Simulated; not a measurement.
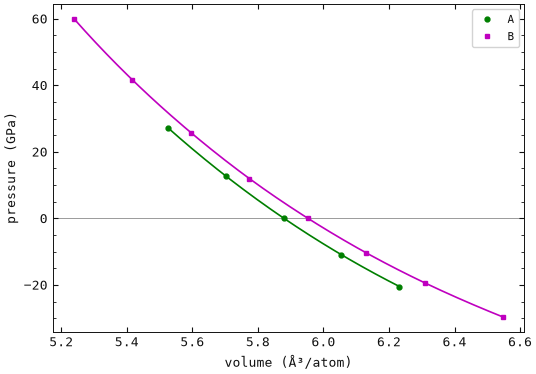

The figure shows the pressure against volume, with one curve for each functional, for BN (space group F-43m). The labels are replaced by letters. In alphabetical order the cases are: PBE; r2SCAN.

Method: third-order Birch-Murnaghan fit to density functional energies at scaled volumes of the given relaxed cell, shape and atoms relaxed at each volume (as far as symmetry leaves them free); energies count from the fitted minimum; plane waves with PAW datasets, Γ-centred k mesh. All runs: no spin polarisation.

```json
{"setting": "k mesh", "value": "12×12×12"}
{"setting": "occupations", "value": "Gaussian"}
{"setting": "smearing width", "value": "0.02 eV"}
```

### Which letter stands for which functional?

A: r2SCAN; B: PBE.

Cost: 13 of the runs behind this (inputs of 2 atoms) took 0.96 to 5 s of wall time each (median 1.5 s), on 1 to 2 threads of AMD EPYC 7R43 (Zen 3) or Arm Neoverse V1. The hosts were shared, and the program was a development build.
